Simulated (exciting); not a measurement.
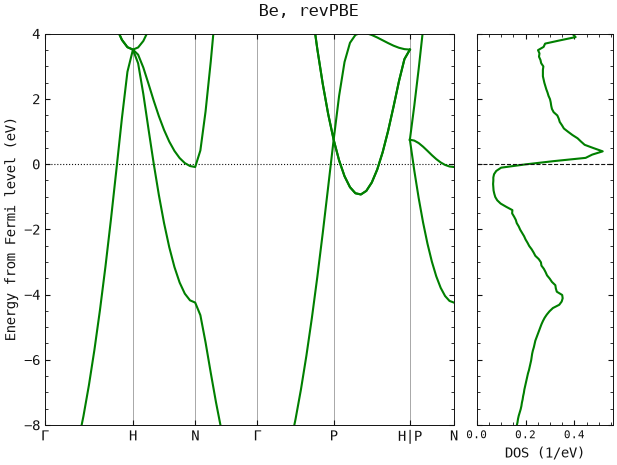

Band structure and density of states. Energies are counted from the Fermi level.

Structure: bcc Be, space group Im-3m (No. 229), 1 atom in the primitive cell; cubic a = 2.700 Å.

Level of theory: revPBE, all-electron LAPW+lo, shipped species files, valence relativity iora*, no spin polarisation, no spin-orbit coupling, 15×15×15 k mesh, Fermi-Dirac smearing of 0.1 eV; code exciting sodium.

Metal, semiconductor or insulator?

A metal: 2 bands cross the Fermi level along this path.

On which lines of the path do bands cross the Fermi level?

Bands cross the Fermi level on every line of the path.

What is the density of states at the Fermi level?

The density of states is about 0.21 per eV and cell at the Fermi level (mean within 0.1 eV) and changes fast nearby: within 0.3 eV it runs from 0.072 to 0.48 per eV and cell.

This isn't the form of Be at room conditions, which is hcp.

Cost: the revPBE band structure behind this took 21 s of wall time on one thread of Arm Neoverse V2. The command was `OMP_NUM_THREADS=1 exciting_smp`. The host was shared, so the time is rough.
